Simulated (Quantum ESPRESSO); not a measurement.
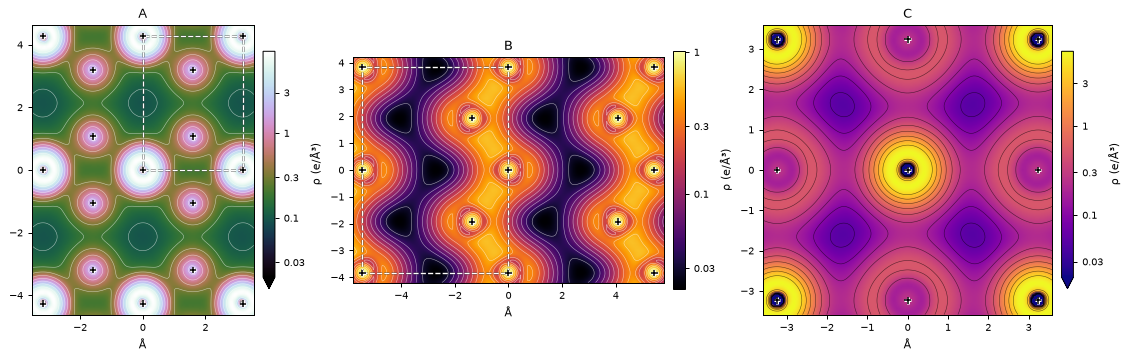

The valence charge density (pseudo) of 3 systems, each on a plane through atoms (crosses mark nuclei in the plane).

Method: Quantum ESPRESSO, Kohn-Sham DFT of a periodic cell, PBE, SSSP 1.3 efficiency PBE.

System 1: BiTe, the (010) plane of the conventional cell. Space group Fm-3m.

```
Bi Te
1.0
     6.47000    0.00000    0.00000
     0.00000    6.47000    0.00000
     0.00000    0.00000    6.47000
Bi Te
4 4
Direct
  0.00000 0.00000 0.00000
  0.50000 0.50000 0.00000
  0.50000 0.00000 0.50000
  0.00000 0.50000 0.50000
  0.50000 0.00000 0.00000
  0.00000 0.50000 0.00000
  0.00000 0.00000 0.50000
  0.50000 0.50000 0.50000
```

System 2: TiH2, the (010) plane of the conventional cell. Space group I4/mmm.

```
CELL_PARAMETERS angstrom
3.19300 0.00000 0.00000
0.00000 3.19300 0.00000
0.00000 0.00000 4.26700
ATOMIC_POSITIONS crystal
Ti 0.00000 0.00000 0.00000
Ti 0.50000 0.50000 0.50000
H 0.50000 0.00000 0.25000
H 0.00000 0.50000 0.75000
H 0.00000 0.50000 0.25000
H 0.50000 0.00000 0.75000
```

System 3: Si, the (011) plane of the conventional cell. Space group Fd-3m; a structure from a database of computed crystals, not necessarily the ambient phase.

> Match each panel to its system.

Panel A is system 2, TiH2: the plane holds Ti and H. Ti–H (1.92 Å): the density is about 0.46 e/Å³ at the midpoint. Panel B is system 3, Si: the plane holds Si. Si–Si (2.36 Å): ρ at the midpoint is about 0.57 e/Å³. Panel C is system 1, BiTe: the plane holds Bi and Te. Bi–Te (3.23 Å): ρ at the midpoint is about 0.21 e/Å³.

Timing: 3 timed runs behind this (PBE single point; inputs of 2 to 3 atoms) took 11 to 29 s of wall time each, on one thread of Arm Neoverse V2 or Intel Xeon 6975P-C (Granite Rapids). The hosts were shared with other jobs. The version of Quantum ESPRESSO was 7.5.
